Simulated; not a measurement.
A periodic structure is given below.

```
CELL_PARAMETERS angstrom
4.20628 0.00000 0.00000
-2.10314 3.64274 0.00000
0.00000 0.00000 6.90505
ATOMIC_POSITIONS crystal
In 0.66667 0.33333 0.50017
In 0.33333 0.66667 0.00017
P 0.66667 0.33333 0.87483
P 0.33333 0.66667 0.37483
```

What does this file describe?

Its composition is InP. Symmetry: P6_3mc (No. 186), primitive hexagonal lattice. It belongs to the family called wurtzite. There are 4 atoms in the cell: 2 In, 2 P. The polyhedra are InP4 tetrahedra; they share corners. Each In atom has four P in a tetrahedral arrangement at 2.58 to 2.59 Å around it. The P atoms are each bonded to four In in a tetrahedral arrangement at 2.58 to 2.59 Å. The bonds build a three-dimensional framework.

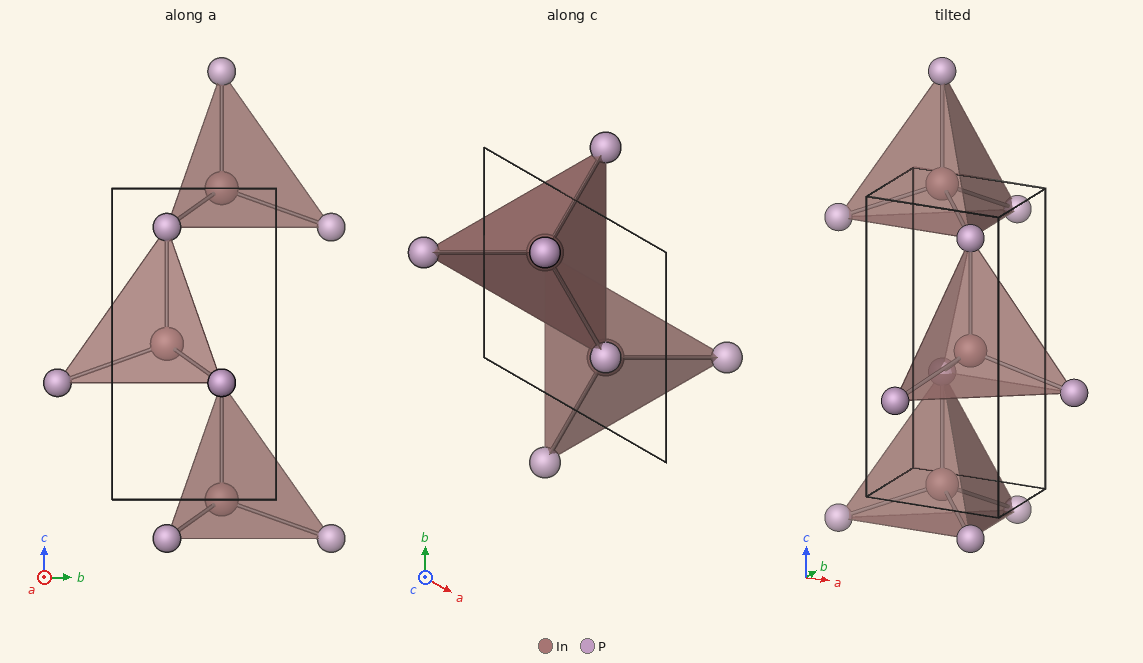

Figure: polyhedral view along the a axis, along the c axis and slightly off an axis. One conventional unit cell is outlined, and atoms on its boundary appear in each equivalent place. Some atoms of the next cells are drawn as well.

The structure was taken from a structure based on an entry of the Materials Project. Earlier steps of the study may have refined or changed the cell and positions. The program was used for an electronic-structure calculation on it.
